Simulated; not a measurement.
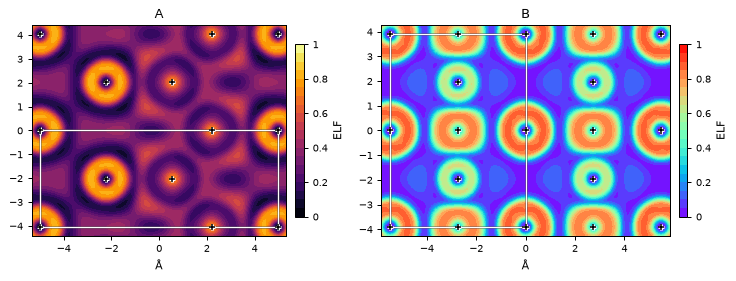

The ELF of 2 systems, each on a plane through atoms (crosses mark nuclei in the plane).

Theory: DFT PBEsol, scalar-relativistic, plane waves, PAW.

System 1: ZrNi, the (100) plane of the conventional cell. Space group Cmcm; changed on purpose from its base cell (volume × 1.03, shape and atoms relaxed); computed pressure about −4 GPa in this cell; computed without spin polarisation.

```yaml
crystal:
  lattice:
    - [3.29292, 0.00000, 0.00000]
    - [0.00000, 9.97526, 0.00000]
    - [0.00000, 0.00000, 4.05254]
  atoms:
    - { symbol: Zr, position: [0.00000, 0.36177, 0.25000] }
    - { symbol: Zr, position: [0.50000, 0.86177, 0.25000] }
    - { symbol: Zr, position: [0.00000, 0.63823, 0.75000] }
    - { symbol: Zr, position: [0.50000, 0.13823, 0.75000] }
    - { symbol: Ni, position: [0.00000, 0.08252, 0.25000] }
    - { symbol: Ni, position: [0.50000, 0.58252, 0.25000] }
    - { symbol: Ni, position: [0.00000, 0.91748, 0.75000] }
    - { symbol: Ni, position: [0.50000, 0.41748, 0.75000] }
```

System 2: SrTiO₃, the (010) plane of the conventional cell. Space group I4/mcm; computed without spin polarisation.

```
CELL_PARAMETERS angstrom
5.48709 0.00000 0.00000
0.00000 5.48709 0.00000
0.00000 0.00000 7.80863
ATOMIC_POSITIONS crystal
Sr 0.00000 0.50000 0.25000
Sr 0.50000 0.00000 0.75000
Sr 0.50000 0.00000 0.25000
Sr 0.00000 0.50000 0.75000
Ti 0.00000 0.00000 0.00000
Ti 0.50000 0.50000 0.50000
Ti 0.00000 0.00000 0.50000
Ti 0.50000 0.50000 0.00000
O 0.00000 0.00000 0.25000
O 0.50000 0.50000 0.75000
O 0.00000 0.00000 0.75000
O 0.50000 0.50000 0.25000
O 0.22535 0.72535 0.00000
O 0.72535 0.22535 0.50000
O 0.27465 0.22535 0.00000
O 0.77465 0.72535 0.50000
O 0.77465 0.27465 0.00000
O 0.27465 0.77465 0.50000
O 0.22535 0.27465 0.50000
O 0.72535 0.77465 0.00000
```

Q: Which map belongs to which system?

A: Panel A is system 1, ZrNi: the plane holds Zr and Ni. Ni–Ni (2.61 Å): the ELF is about 0.35 at the midpoint. Panel B is system 2, SrTiO₃: the plane holds Sr, Ti and O. Ti–O (1.95 Å): the ELF peaks at about 0.80 in the valence shell of O, 0.6 Å from its nucleus, and is about 0.20 at the midpoint (no localised pair shows between them).

Timing: one of the runs behind this, the PBEsol single point (10 atoms in its input), took 31 s (wall time) on 2 threads of Intel Xeon at 2.5 GHz (Skylake/Cascade Lake), with a peak memory of 0.6 GiB. Launch command: `dft run input.yaml --threads 2 --pin off --max-ram 5120MiB --backend cpu --events-out ev --progress --plain --runs-dir out`. The host was shared, so the time is rough. The program was a development build.
